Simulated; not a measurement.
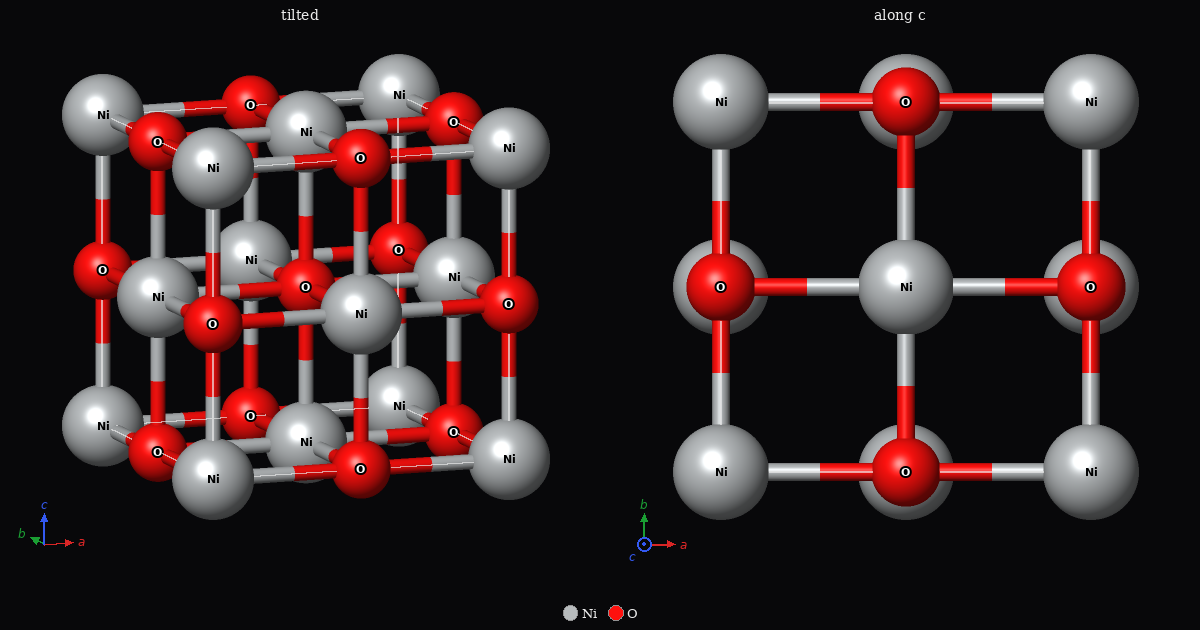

Structure drawing (ball-and-stick), viewed slightly off an axis and along the c axis. Lines trace the edges of the conventional unit cell.

What is the formula unit?

NiO. The cell holds 4 Ni, 4 O, counting shared atoms by their share.

What space-group symmetry does the structure have?

Fm-3m (No. 225), with Ni on 4a and O on 4b.

To which structure type does it belong?

Rock salt (NaCl type).

Origin of the cell: a structure listed in the Materials Project. It was relaxed with DFT r2SCAN, scalar-relativistic, plane waves, PAW under a constraint or pressure on the cell, so some stress remains.

Time and hardware: the run behind this (2 atoms in its input) took 35 s on one thread of Arm Neoverse V2, with a peak memory of 0.4 GiB. The host was shared with other jobs. The program was a development build.
